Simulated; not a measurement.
# Na$_{3}$AlP$_{2}$H$_{2}$O$_{9}$: field-gradient calculation (part 2 of 2)

Na$_{3}$AlP$_{2}$H$_{2}$O$_{9}$ (C2/m, 34 atoms in the cell); DFT, PBE, plane-wave PAW, default files, scalar-relativistic, no spin polarisation; cutoff 420 eV, 4×4×3 k-mesh, Fermi–Dirac smearing of 0.02 eV. The structure derives from a Materials Project entry.

**What the program printed, continued**
```
  k-point 1: bands = ["-45.6885", "-45.6868", "-45.6509", "-45.6489", "-45.6201", "-45.6201", "-17.7873", "-17.7343", "-17.6788", "-17.6765", "-17.6643", "-17.6438", "-17.6361", "-17.6238", "-17.6024", "-17.5791", "-17.5769", "-17.5766", "-17.5668", "-17.5604", "-17.5577", "-17.5527", "-17.5492", "-17.5227", "-17.4786", "-17.2660", "-16.4118", "-16.2938", "-15.7153", "-15.5686", "-15.2825", "-15.2562", "-14.9060", "-14.7986", "-14.5593", "-14.5393", "-14.1680", "-14.1148", "-13.9196", "-13.8170", "-13.6304", "-13.5855", "-5.9648", "-5.5378", "-4.1484", "-4.0786", "-3.8610", "-3.6183", "-3.0563", "-2.7930", "-2.6552", "-2.5283", "-2.2093", "-1.9372", "-1.7841", "-1.7762", "-1.3814", "-1.3551", "-1.0773", "-0.9894", "-0.8745", "-0.6895", "-0.2584", "-0.1520", "-0.0855", "-0.0779", "0.2882", "0.3254", "0.3452", "0.5547", "0.5626", "0.6916", "0.9475", "1.1250", "1.1421", "1.1908", "1.3390", "1.4207", "1.6085", "1.6783", "1.6856", "1.6962", "1.7988", "1.8644", "1.9031", "1.9090", "2.0086", "2.1947", "2.4079", "2.5044", "2.7575", "2.8806", "3.0508", "3.1173", "3.1455", "3.3559", "8.4961", "9.7370", "10.4265", "10.8465", "11.1428", "11.3479", "11.5209", "11.5361", "11.9555", "12.0148", "12.0755", "12.2381", "12.4028", "12.4750", "12.6462", "12.7099", "12.9237", "12.9262", "13.1867", "13.2247", "13.3337", "13.4377", "13.5327", "13.7296", "13.9505", "14.0129", "14.0529", "14.3160", "14.5800", "14.7792", "14.8939", "15.1207", "15.4496", "15.5736"]
  k-point 2: bands = ["-45.6882", "-45.6870", "-45.6507", "-45.6491", "-45.6201", "-45.6201", "-17.7865", "-17.7225", "-17.7091", "-17.6750", "-17.6650", "-17.6395", "-17.6205", "-17.6153", "-17.6008", "-17.5933", "-17.5814", "-17.5785", "-17.5760", "-17.5702", "-17.5648", "-17.5620", "-17.5280", "-17.5184", "-17.4595", "-17.2611", "-16.4210", "-16.2697", "-15.6888", "-15.6161", "-15.3428", "-15.2738", "-14.8470", "-14.7758", "-14.5642", "-14.5513", "-14.1464", "-14.1098", "-13.8866", "-13.8612", "-13.6325", "-13.5827", "-6.0031", "-5.4857", "-4.3077", "-4.2073", "-3.7231", "-3.3171", "-3.1074", "-2.8297", "-2.6330", "-2.5084", "-2.2526", "-1.9724", "-1.9243", "-1.7348", "-1.5594", "-1.2277", "-1.1284", "-1.0486", "-0.8137", "-0.3891", "-0.3021", "-0.1537", "-0.1228", "-0.0413", "0.1955", "0.2266", "0.4417", "0.5345", "0.6166", "0.7914", "0.9814", "1.0476", "1.0885", "1.1967", "1.3923", "1.4531", "1.5168", "1.6102", "1.6735", "1.7200", "1.7820", "1.8644", "1.9292", "1.9935", "2.0294", "2.1625", "2.4273", "2.4843", "2.7149", "2.8581", "3.0389", "3.0787", "3.1198", "3.3815", "8.2952", "10.2057", "10.4837", "10.9635", "11.2221", "11.4175", "11.5440", "11.5810", "11.7724", "11.8790", "12.1093", "12.2770", "12.2812", "12.3361", "12.6210", "12.7260", "12.9986", "13.1851", "13.2920", "13.3746", "13.4884", "13.5674", "13.6198", "13.6726", "13.8800", "14.0504", "14.1745", "14.3556", "14.4448", "14.5685", "14.7123", "14.9057", "15.0965", "15.2440"]
  k-point 16: bands = ["-45.6885", "-45.6868", "-45.6509", "-45.6489", "-45.6202", "-45.6200", "-17.8397", "-17.7155", "-17.6838", "-17.6689", "-17.6638", "-17.6435", "-17.6227", "-17.6186", "-17.6041", "-17.5790", "-17.5760", "-17.5745", "-17.5681", "-17.5604", "-17.5545", "-17.5484", "-17.5461", "-17.5204", "-17.3853", "-17.3613", "-16.3699", "-16.3295", "-15.7077", "-15.6247", "-15.2705", "-15.2203", "-14.9106", "-14.7979", "-14.5740", "-14.5300", "-14.1486", "-14.1300", "-13.9088", "-13.8298", "-13.6592", "-13.5522", "-6.0087", "-5.4815", "-4.1380", "-4.0744", "-3.8718", "-3.6887", "-3.1273", "-2.6915", "-2.6651", "-2.5548", "-2.2177", "-1.9604", "-1.7395", "-1.7215", "-1.3744", "-1.2889", "-1.1773", "-0.9858", "-0.7961", "-0.7354", "-0.2731", "-0.1940", "-0.0637", "-0.0364", "0.0871", "0.3728", "0.5446", "0.5706", "0.7079", "0.8125", "0.8569", "1.0525", "1.0998", "1.2599", "1.4079", "1.4908", "1.5403", "1.6229", "1.6785", "1.6986", "1.7099", "1.8100", "1.8449", "1.9097", "1.9452", "2.2988", "2.3303", "2.4316", "2.6945", "2.9242", "3.0710", "3.0743", "3.2116", "3.3344", "9.2145", "9.4284", "10.1158", "10.5111", "10.9076", "11.3141", "11.6082", "11.6173", "11.9370", "12.0049", "12.1322", "12.2268", "12.5121", "12.5123", "12.7152", "12.7868", "12.9215", "12.9845", "13.0920", "13.3535", "13.4166", "13.5111", "13.5975", "13.6824", "13.8667", "13.9183", "14.1825", "14.6487", "14.6671", "14.7774", "14.9518", "15.3033", "15.3514", "15.3599"]
--- Löwdin populations: 34 sites ---
  site symbol       q [e]
     0     Na      8.2150
     1     Na      8.2150
     2     Na      8.2020
     3     Na      8.2020
     4     Na      8.2115
     5     Na      8.2115
     6     Al      1.7851
     7     Al      1.7851
     8      H      0.6073
     9      H      0.6073
    10      H      0.6107
    11      H      0.6107
    12      P      2.8927
    13      P      2.8927
    14      P      2.8714
    15      P      2.8714
    16      O      6.9364
    17      O      6.9364
    18      O      6.9515
    19      O      6.9515
    20      O      6.8478
    21      O      6.8478
    22      O      6.8478
    23      O      6.8478
    24      O      6.8252
    25      O      6.8252
    26      O      6.8252
    27      O      6.8252
    28      O      6.8643
    29      O      6.8643
    30      O      6.7373
    31      O      6.7373
    32      O      6.7500
    33      O      6.7500
  spilling = 0.010611 (of n_electrons = 192.000000)
```

**File populations.tsv**
```
# site	symbol	l	j	q
# orbitals = lowdin
# n_electrons = 192.000000
# spilling = 0.010611
0	Na	0_2S	-	1.989097
0	Na	0_3S	-	0.228769
0	Na	1_2P	-	5.997141
1	Na	0_2S	-	1.989097
1	Na	0_3S	-	0.228769
1	Na	1_2P	-	5.997141
2	Na	0_2S	-	1.985307
2	Na	0_3S	-	0.220536
2	Na	1_2P	-	5.996206
3	Na	0_2S	-	1.985307
3	Na	0_3S	-	0.220536
3	Na	1_2P	-	5.996206
4	Na	0_2S	-	1.987137
4	Na	0_3S	-	0.227565
4	Na	1_2P	-	5.996764
5	Na	0_2S	-	1.987137
5	Na	0_3S	-	0.227565
5	Na	1_2P	-	5.996764
6	Al	0_3S	-	0.529486
6	Al	1_3P	-	1.255634
7	Al	0_3S	-	0.529486
7	Al	1_3P	-	1.255634
8	H	0_1S	-	0.607310
9	H	0_1S	-	0.607310
10	H	0_1S	-	0.610685
11	H	0_1S	-	0.610685
12	P	0_3S	-	0.794471
12	P	1_3P	-	2.098215
13	P	0_3S	-	0.794471
13	P	1_3P	-	2.098215
14	P	0_3S	-	0.800508
14	P	1_3P	-	2.070907
15	P	0_3S	-	0.800508
15	P	1_3P	-	2.070907
16	O	0_2S	-	1.730252
16	O	1_2P	-	5.206134
17	O	0_2S	-	1.730252
17	O	1_2P	-	5.206134
18	O	0_2S	-	1.731662
18	O	1_2P	-	5.219808
19	O	0_2S	-	1.731662
19	O	1_2P	-	5.219808
20	O	0_2S	-	1.668565
20	O	1_2P	-	5.179246
21	O	0_2S	-	1.668565
21	O	1_2P	-	5.179246
22	O	0_2S	-	1.668565
22	O	1_2P	-	5.179246
23	O	0_2S	-	1.668565
23	O	1_2P	-	5.179246
24	O	0_2S	-	1.672996
24	O	1_2P	-	5.152234
25	O	0_2S	-	1.672996
25	O	1_2P	-	5.152234
26	O	0_2S	-	1.672996
26	O	1_2P	-	5.152234
27	O	0_2S	-	1.672996
27	O	1_2P	-	5.152234
28	O	0_2S	-	1.733868
28	O	1_2P	-	5.130416
29	O	0_2S	-	1.733868
29	O	1_2P	-	5.130416
30	O	0_2S	-	1.650898
30	O	1_2P	-	5.086441
31	O	0_2S	-	1.650898
31	O	1_2P	-	5.086441
32	O	0_2S	-	1.624653
32	O	1_2P	-	5.125359
33	O	0_2S	-	1.624653
33	O	1_2P	-	5.125359
```

**File rho_z.tsv**
```
# z_ang	rho[e/angstrom^3]
# format = dft-planar-average/11
# lattice	7.718111000	-3.558029000	0.000000000
# lattice	7.718111000	3.558029000	0.000000000
# lattice	-0.825801000	0.000000000	7.091491000
# sites	34
# site	11	7.718111000	1.886502556	0.000000000
# site	11	7.718111000	-1.886502556	0.000000000
# site	11	8.834004579	0.000000000	5.029803096
# site	11	5.776416421	0.000000000	2.061687904
# site	11	3.446155000	-1.779014500	3.545745500
# site	11	3.446155000	1.779014500	3.545745500
# site	13	3.859055500	-1.779014500	0.000000000
# site	13	3.859055500	1.779014500	0.000000000
# site	1	0.630877028	0.000000000	2.863246223
# site	1	13.979543972	0.000000000	4.228244777
# site	1	2.837365132	0.000000000	1.242571053
# site	1	11.773055868	0.000000000	5.848919947
# site	15	5.181865361	0.000000000	5.489962856
# site	15	9.428555639	0.000000000	1.601528144
# site	15	1.262469849	0.000000000	5.034760048
# site	15	13.347951151	0.000000000	2.056730952
# site	8	6.704432113	0.000000000	5.583286877
# site	8	7.905988887	0.000000000	1.508204123
# site	8	4.678804955	0.000000000	4.040398272
# site	8	9.931616045	0.000000000	3.051092728
# site	8	4.643796940	-1.278463864	6.246270371
# site	8	4.643796940	1.278463864	6.246270371
# site	8	9.966624060	1.278463864	0.845220629
# site	8	9.966624060	-1.278463864	0.845220629
# site	8	9.707066905	2.276241937	5.507230636
# site	8	9.707066905	-2.276241937	5.507230636
# site	8	4.903354095	-2.276241937	1.584260364
# site	8	4.903354095	2.276241937	1.584260364
# site	8	-0.227013715	0.000000000	5.379243407
# site	8	14.837434715	0.000000000	1.712247593
# site	8	1.467273184	0.000000000	3.433905595
# site	8	13.143147816	0.000000000	3.657585405
# site	8	3.671010265	0.000000000	0.744053419
# site	8	10.939410735	0.000000000	6.347437581
0.000000	5.472281e-1
0.148738	5.151030e-1
0.297475	4.495557e-1
0.446213	4.141863e-1
0.594951	4.392510e-1
0.743689	4.930988e-1
0.892426	5.347225e-1
1.041164	5.600918e-1
1.189902	5.871997e-1
1.338640	6.243937e-1
1.487377	6.620668e-1
1.636115	6.865164e-1
1.784853	6.806013e-1
1.933591	6.271269e-1
2.082328	5.300361e-1
2.231066	4.121575e-1
2.379804	2.998370e-1
2.528541	2.224907e-1
2.677279	2.020184e-1
2.826017	2.310651e-1
2.974755	2.976934e-1
3.123492	4.148732e-1
3.272230	5.741687e-1
3.420968	7.144369e-1
3.569706	7.695512e-1
3.718443	7.144369e-1
3.867181	5.741687e-1
4.015919	4.148732e-1
4.164657	2.976934e-1
4.313394	2.310651e-1
4.462132	2.020184e-1
4.610870	2.224907e-1
4.759607	2.998370e-1
4.908345	4.121575e-1
5.057083	5.300361e-1
5.205821	6.271269e-1
5.354558	6.806013e-1
5.503296	6.865164e-1
5.652034	6.620668e-1
5.800772	6.243937e-1
5.949509	5.871997e-1
6.098247	5.600918e-1
6.246985	5.347225e-1
6.395723	4.930988e-1
6.544460	4.392510e-1
6.693198	4.141863e-1
6.841936	4.495557e-1
6.990673	5.151030e-1
```

**File v_z.tsv**
```
# z_ang	v_es[eV]	v_tot[eV]
# format = dft-planar-average/11
# xc	pbe
# density_cutoff_ev	1680
# datasets	Na=:simpson_from_first_knot:soft	Al=:simpson_from_first_knot:soft	H=:simpson_from_first_knot:soft	P=:simpson_from_first_knot:soft	O=:simpson_from_first_knot:soft
# lattice	7.718111000	-3.558029000	0.000000000
# lattice	7.718111000	3.558029000	0.000000000
# lattice	-0.825801000	0.000000000	7.091491000
# sites	34
# site	11	7.718111000	1.886502556	0.000000000
# site	11	7.718111000	-1.886502556	0.000000000
# site	11	8.834004579	0.000000000	5.029803096
# site	11	5.776416421	0.000000000	2.061687904
# site	11	3.446155000	-1.779014500	3.545745500
# site	11	3.446155000	1.779014500	3.545745500
# site	13	3.859055500	-1.779014500	0.000000000
# site	13	3.859055500	1.779014500	0.000000000
# site	1	0.630877028	0.000000000	2.863246223
# site	1	13.979543972	0.000000000	4.228244777
# site	1	2.837365132	0.000000000	1.242571053
# site	1	11.773055868	0.000000000	5.848919947
# site	15	5.181865361	0.000000000	5.489962856
# site	15	9.428555639	0.000000000	1.601528144
# site	15	1.262469849	0.000000000	5.034760048
# site	15	13.347951151	0.000000000	2.056730952
# site	8	6.704432113	0.000000000	5.583286877
# site	8	7.905988887	0.000000000	1.508204123
# site	8	4.678804955	0.000000000	4.040398272
# site	8	9.931616045	0.000000000	3.051092728
# site	8	4.643796940	-1.278463864	6.246270371
# site	8	4.643796940	1.278463864	6.246270371
# site	8	9.966624060	1.278463864	0.845220629
# site	8	9.966624060	-1.278463864	0.845220629
# site	8	9.707066905	2.276241937	5.507230636
# site	8	9.707066905	-2.276241937	5.507230636
# site	8	4.903354095	-2.276241937	1.584260364
# site	8	4.903354095	2.276241937	1.584260364
# site	8	-0.227013715	0.000000000	5.379243407
# site	8	14.837434715	0.000000000	1.712247593
# site	8	1.467273184	0.000000000	3.433905595
# site	8	13.143147816	0.000000000	3.657585405
# site	8	3.671010265	0.000000000	0.744053419
# site	8	10.939410735	0.000000000	6.347437581
0.000000	2.325135e0	-6.447736e0
0.148738	2.311891e0	-6.485123e0
0.297475	2.186300e0	-6.711394e0
0.446213	2.130412e0	-6.870635e0
0.594951	2.158730e0	-6.964221e0
0.743689	2.240061e0	-7.123389e0
0.892426	2.162517e0	-7.585660e0
1.041164	1.521207e0	-8.644876e0
1.189902	6.182867e-1	-9.879130e0
1.338640	-1.194656e-1	-1.081935e1
1.487377	-6.543678e-1	-1.136765e1
1.636115	-1.153793e0	-1.169343e1
1.784853	-1.242858e0	-1.144845e1
1.933591	-5.907694e-1	-1.030959e1
2.082328	7.432343e-1	-8.367096e0
2.231066	2.454862e0	-5.990494e0
2.379804	3.878959e0	-3.956480e0
2.528541	4.681260e0	-2.765046e0
2.677279	5.076202e0	-2.195276e0
2.826017	5.080316e0	-2.212893e0
2.974755	4.677626e0	-2.835922e0
3.123492	3.940499e0	-3.881384e0
3.272230	3.099776e0	-5.010131e0
3.420968	2.402540e0	-5.920570e0
3.569706	2.080346e0	-6.326754e0
3.718443	2.402540e0	-5.920570e0
3.867181	3.099776e0	-5.010131e0
4.015919	3.940499e0	-3.881384e0
4.164657	4.677626e0	-2.835922e0
4.313394	5.080316e0	-2.212893e0
4.462132	5.076202e0	-2.195276e0
4.610870	4.681260e0	-2.765046e0
4.759607	3.878959e0	-3.956480e0
4.908345	2.454862e0	-5.990494e0
5.057083	7.432343e-1	-8.367096e0
5.205821	-5.907694e-1	-1.030959e1
5.354558	-1.242858e0	-1.144845e1
5.503296	-1.153793e0	-1.169343e1
5.652034	-6.543678e-1	-1.136765e1
5.800772	-1.194656e-1	-1.081935e1
5.949509	6.182867e-1	-9.879130e0
6.098247	1.521207e0	-8.644876e0
6.246985	2.162517e0	-7.585660e0
6.395723	2.240061e0	-7.123389e0
6.544460	2.158730e0	-6.964221e0
6.693198	2.130412e0	-6.870635e0
6.841936	2.186300e0	-6.711394e0
6.990673	2.311891e0	-6.485123e0
```

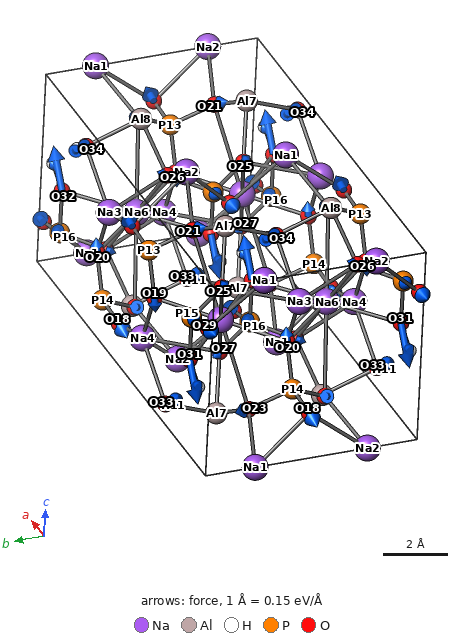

Figure 1. Forces on the atoms as blue arrows (ball-and-stick view of the cell 2 times as large as that of the calculation, set on its symmetry axes, seen at an oblique angle; atoms are numbered from 1 in the order of the input). The largest act on O31, O32 (0.22 eV/Å); O17, O18 (0.12 eV/Å); O29, O30 (0.11 eV/Å); O21, O22, O23, O24 (0.08 eV/Å), among others. The geometry is not a stationary point of this energy.

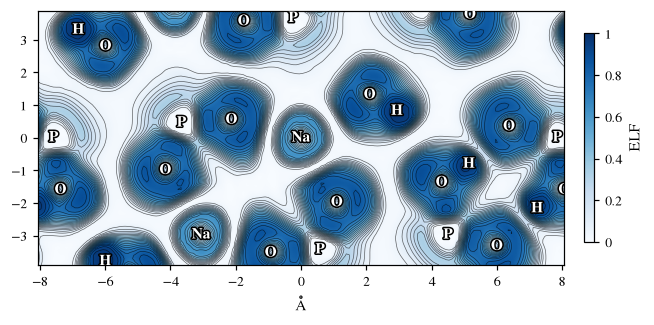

Figure 2. ELF on the (010) plane of the conventional cell. Atoms in the plane: Na, H, P and O. O–H (0.97 Å): the ELF climbs to about 1 towards the hydrogen; a covalent bond by its length. P–O (1.53 Å): the ELF peaks at about 0.85 between the atoms, which marks a polar covalent bond. Na–O (2.20 Å): the ELF is about 0.10 at the midpoint, as expected for ionic bonding with no shared pair. The strong features right at Na lie inside the PAW spheres (semicore, d or f shells) and say nothing about bonding. In a PAW calculation such maps are meaningful between the atoms, not at the nuclei.

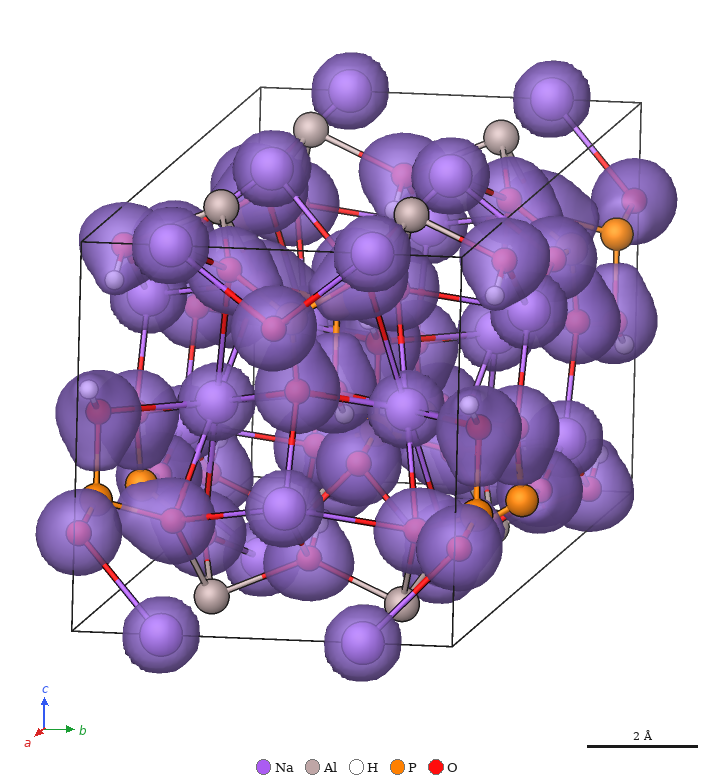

Figure 3. Isosurface of the valence charge density (pseudo) at 0.8 e/Å³ (purple), seen slightly off an axis. Sticks mark near contacts. The outline is the cell set on symmetry axes. At this value the density breaks into separate islands; it holds about 70 % of the electrons treated as valence (semicore included). It is pinched off along the Al–O (1.89 Å) and Na–O (2.20 Å) contacts. On the grid the lowest density along these lines, outside the cores, is 2.2 e/Å³ (O–H, 0.97 Å), 1.6 e/Å³ (P–O, 1.53 Å), 0.47 e/Å³ (Al–O, 1.89 Å) and 0.2 e/Å³ (Na–O, 2.20 Å).

**Key numbers**

| quantity | value |
| --- | --- |
| outcome | converged |
| space group (tolerance 0.01 Å) | C2/m (12) |
| electrons treated | 192 |
| free energy | −23322.6667 eV |
| Fermi energy | 5.669 eV |
| gap on the k-point mesh | 4.51 eV |
| pressure | 0.54 GPa |
| field gradient V_zz (10²¹ V/m²) | Na 0.57, Na 0.57, Na −1.53, Na −1.53, Na −2.56, Na −2.56, Al 1.48, Al 1.48 (the first 8 of 34 sites) |
| largest force (length of the vector) | 0.220 eV/Å |
| wall time | 1.8 min |
| peak memory | 1.1 GiB |

Hardware used: one thread of Arm Neoverse V2. The host was shared with other jobs. The program was a development build.
